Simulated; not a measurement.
The coordinates of a crystal:

Space group R-3m:H (No. 166). a = 3.061 Å, b = 3.061 Å, c = 18.849 Å, α = 90.00°, β = 90.00°, γ = 120.00°
```tsv
atom	site	symmetry	x	y	z
Fe	3b	-3m	0.3333	0.6667	0.1667
Ag	3a	-3m	0.0000	0.0000	0.0000
O	6c	3m	0.0000	0.0000	0.1111
```

Before looking at a picture, describe the arrangement of atoms.

Chemical formula FeAgO$_{2}$. It is rhombohedral (trigonal R), space group R-3m (No. 166). Among the common structure types it is delafossite (3R) type. The cell comprises 3 formula units: 3 Fe, 3 Ag, 6 O. The polyhedra are FeO6 octahedra; they share edges. Fe is linked to six O in a distorted octahedral arrangement at 2.05 Å. Each Ag has two O in a linear arrangement at 2.10 Å. Around each O lie three Fe and one Ag in a distorted tetrahedral arrangement (2.05 Å to Fe, 2.10 Å to Ag). Some metal-metal contacts may not be counted. The bonds build a three-dimensional framework.

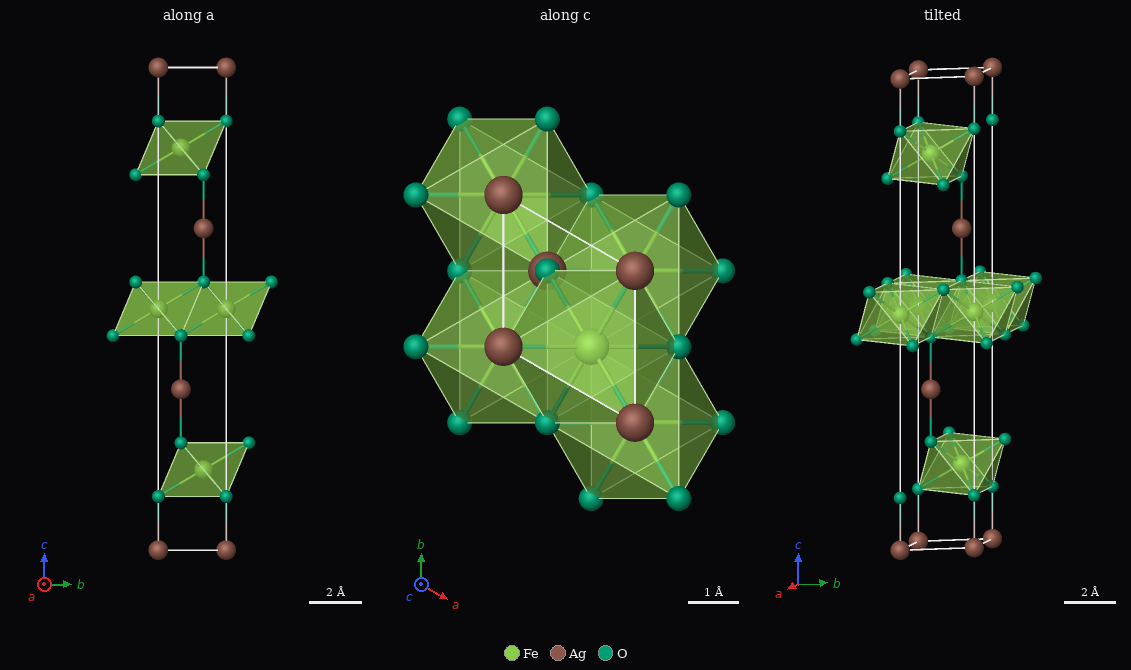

The figure gives a polyhedral picture of the atoms, viewed along the a axis, along the c axis and slightly off an axis. Lines trace the edges of the conventional unit cell. A few atoms beyond the faces are included.

The cell started as a structure based on an entry of the Crystallography Open Database. Earlier steps of the study may have refined or changed the cell and positions. A calculation with the program used it as input.

A run of the PBE single point behind this (4 atoms in its input) took 72 s of wall time on one thread of Intel Xeon Platinum 8259CL (Skylake/Cascade Lake), with a peak memory of 0.88 GiB. The command was `dft run input.yaml --threads 1 --pin off --max-ram 3072MiB --backend cpu --events-out ev --progress --plain --runs-dir out`. The host was shared, so the time is rough. The program was a development build.
